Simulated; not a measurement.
Consider NaCd15Te16 (cell with a defect).

Input

```
crystal:
  lattice:
    - [6.4091879538, 6.4091879538, 6.4091879538]
    - [-6.4091879538, 6.4091879538, -6.4091879538]
    - [-6.4091879538, -6.4091879538, 6.4091879538]
  atoms:
    - { symbol: Na, position: [0.5005953371, 0.7391821323, 0.7511533454], spin: 0.2 }
    - { symbol: Cd, position: [0.5, 0.5, 0.0] }
    - { symbol: Cd, position: [0.75, 0.5, 0.75] }
    - { symbol: Cd, position: [0.5, 0.25, 0.25] }
    - { symbol: Cd, position: [0.75, 0.25, 0.0] }
    - { symbol: Cd, position: [0.0, 0.25, 0.75] }
    - { symbol: Cd, position: [0.5, 0.0, 0.5] }
    - { symbol: Cd, position: [0.75, 0.0, 0.25] }
    - { symbol: Cd, position: [0.0, 0.0, 0.0] }
    - { symbol: Cd, position: [0.25, 0.0, 0.75] }
    - { symbol: Cd, position: [0.75, 0.75, 0.5] }
    - { symbol: Cd, position: [0.0, 0.75, 0.25] }
    - { symbol: Cd, position: [0.25, 0.75, 0.0] }
    - { symbol: Cd, position: [0.0, 0.5, 0.5] }
    - { symbol: Cd, position: [0.25, 0.5, 0.25] }
    - { symbol: Cd, position: [0.25, 0.25, 0.5] }
    - { symbol: Te, position: [0.7494131897, -0.016240633, -0.011230888], spin: 0.2 }
    - { symbol: Te, position: [0.75, 0.75, 0.25] }
    - { symbol: Te, position: [0.0, 0.75, 0.0] }
    - { symbol: Te, position: [0.75, 0.5, 0.5] }
    - { symbol: Te, position: [0.0, 0.5, 0.25] }
    - { symbol: Te, position: [0.25, 0.5, 0.0] }
    - { symbol: Te, position: [0.75, 0.25, 0.75] }
    - { symbol: Te, position: [0.0, 0.25, 0.5] }
    - { symbol: Te, position: [0.25, 0.25, 0.25] }
    - { symbol: Te, position: [0.5, 0.25, 0.0] }
    - { symbol: Te, position: [0.0, 0.0, 0.75] }
    - { symbol: Te, position: [0.25, 0.0, 0.5] }
    - { symbol: Te, position: [0.5, 0.0, 0.25] }
    - { symbol: Te, position: [0.2463416028, 0.7614860657, 0.7507770764], spin: 0.2 }
    - { symbol: Te, position: [0.4979452012, 0.7445964525, 0.4989208633], spin: 0.2 }
    - { symbol: Te, position: [0.4956599359, 0.499413242, 0.7461986965], spin: 0.2 }
  host:
    lattice:
      - [0.0, 3.2045939769, 3.2045939769]
      - [3.2045939769, 0.0, 3.2045939769]
      - [3.2045939769, 3.2045939769, 0.0]
    atoms:
      - { symbol: Cd, position: [0.0, 0.0, 0.0] }
      - { symbol: Te, position: [0.75, 0.75, 0.75] }
basis:
  ecutwfc: 420
  xc_grid: 2
kpoints:
  mp_grid: { grid: [2, 2, 2], shift: [0.5, 0.5, 0.5] }
hamiltonian:
  xc: lda
scf:
  occupations: { method: gaussian, width: 0.01 }
output:
  forces: true
  stress: false
  eigenvalues: true
  populations: true
  charged_corrections:
    defect_position: [0.5, 0.75, 0.75]
    epsilon: [[11.8891, 0.0, 0.0], [0.0, 11.8891, 0.0], [0.0, 0.0, 11.8891]]
  write_density: true
  write_potential: true
  elf: true
  volumetric_format: npy
magnetization:
  spin_polarized: true
relax:
  adjacent_minimum: "off"
  f_tol: 0.025
  max_steps: 45
```

Command:

```sh
dft run input.yaml --threads 4 --pin off --max-ram 8192MiB --backend cpu --events-out ev --progress --plain --runs-dir out
```

The fields are those of the relaxed geometry.

Spin-polarised.

All numbers below come from DFT LDA, scalar-relativistic, plane waves, PAW.

Q: What will maps of the valence pseudo-density and electron localisation function show?

A: Cd–Te (2.74 Å): the density is about 0.38 e/Å³ at the midpoint; the ELF is about 0.45 at the midpoint.
Na–Te (2.90 Å): the density is about 0.22 e/Å³ at the midpoint; the ELF peaks at about 0.80 in the valence shell of Te, 1.3 Å from its nucleus, and is about 0.75 at the midpoint.

Q: Metal or insulator at this level of theory?

A: It has no gap at the Fermi level at this level of theory.

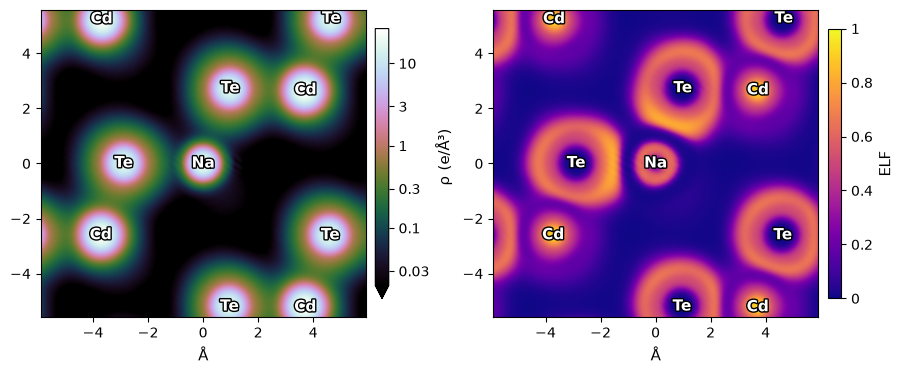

Computed valence pseudo-density and electron localisation function on the (101̄) plane of the calculation cell, in this order. 

In a PAW calculation such maps are meaningful between the atoms, not at the nuclei.

Time and hardware: the LDA relaxation behind this (32 atoms in its input) took 18 min (wall time) on 4 threads of Intel Xeon at 2.7 GHz, with a peak memory of 6.5 GiB. The machine was shared, and the program was a development build.
